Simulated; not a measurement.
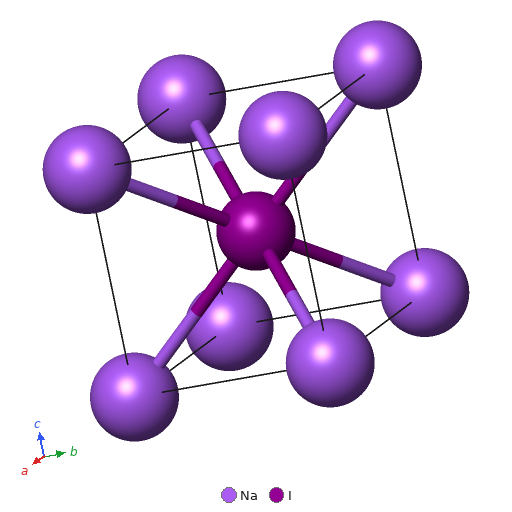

System: NaI, space group Fm-3m (No. 225). The picture shows the cell.

The given structure:
```yaml
crystal:
  lattice:
    - [0.00000, 3.23640, 3.23640]
    - [3.23640, 0.00000, 3.23640]
    - [3.23640, 3.23640, 0.00000]
  atoms:
    - { symbol: Na, position: [0.00000, 0.00000, 0.00000] }
    - { symbol: I, position: [0.50000, 0.50000, 0.50000] }
```

Calculation: biaxial strain in the xy plane and strain along z of a crystal, fractional coordinates fixed, by plane-wave density functional theory with PAW datasets, free energies less that of the undisturbed cell, pressure positive in compression. Level: PBE, no spin polarisation.

```
       setting                   value
   wave cutoff                  420 eV
        k mesh                   6×6×6
   occupations                Gaussian
smearing width                 0.05 eV
       k shift  (0, 0, 0) (mesh steps)
         start                as given
```

What does the calculation give for the map of the energy change and pressure over strain zz and strain xx = yy? The grid: strain zz −0.03, −0.015, 0, 0.015, 0.03 ; strain xx = yy −0.03, −0.015, 0, 0.015, 0.03.

At the origin a neighbouring grid point lies 0.77 meV/atom lower, so the given structure isn't at the minimum of this landscape. The energy change is least, −0.77 meV/atom, at strain zz of 0 and strain xx = yy of 0.015, and largest, 24.09 meV/atom, at strain zz of −0.03 and strain xx = yy of −0.03. Near the origin the softest direction lies along strain zz, turned by about 17° so that strain xx = yy takes the opposite sign; the curvature across the valley is 3.1 times that along it. The pressure is least, −0.82 GPa, at strain zz of 0.03 and strain xx = yy of 0.03, and largest, 2.34 GPa, at strain zz of −0.03 and strain xx = yy of −0.03.

Energy change (meV/atom); rows strain xx = yy, columns strain zz:
|  | −0.03 | −0.015 | 0 | 0.015 | 0.03 |
| --- | --- | --- | --- | --- | --- |
| −0.03 | 24.09 | 18.24 | 14.44 | 12.33 | 11.62 |
| −0.015 | 12.81 | 7.80 | 4.80 | 3.46 | 3.48 |
| 0 | 6.36 | 2.20 | 0.00 | −0.57 | 0.17 |
| 0.015 | 3.96 | 0.62 | −0.77 | −0.58 | 0.89 |
| 0.03 | 4.90 | 2.39 | 1.78 | 2.73 | 4.95 |

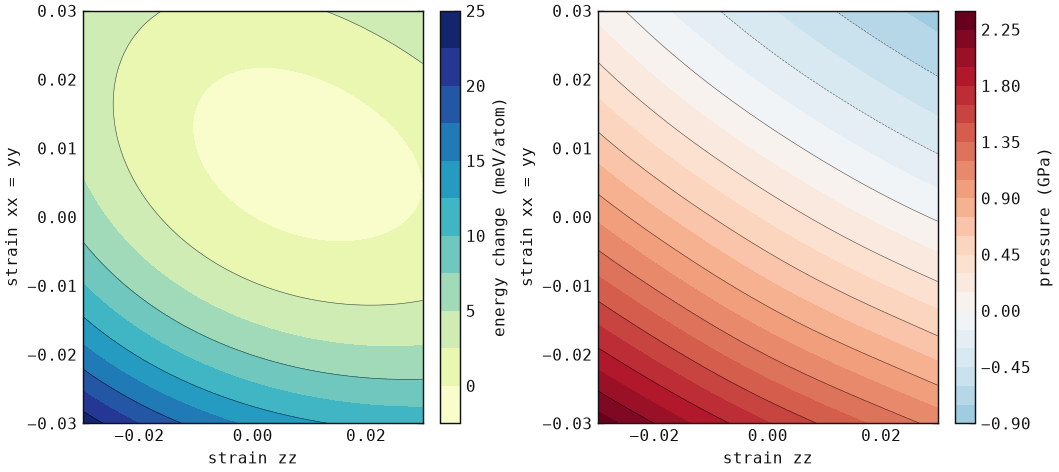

Caveats: reference crystal is not relaxed.

Time and hardware: 25 of the runs behind this (PBE single point; inputs of 2 atoms) needed 2.4 to 5.1 s of wall time each (median 3.9 s), on one thread of Arm Neoverse N1. Launch command: `dft run input.yaml --threads 1 --pin off --max-ram 1228MiB --backend cpu --events-out ev --progress --plain --runs-dir out`. The hosts were shared, and the program was a development build.
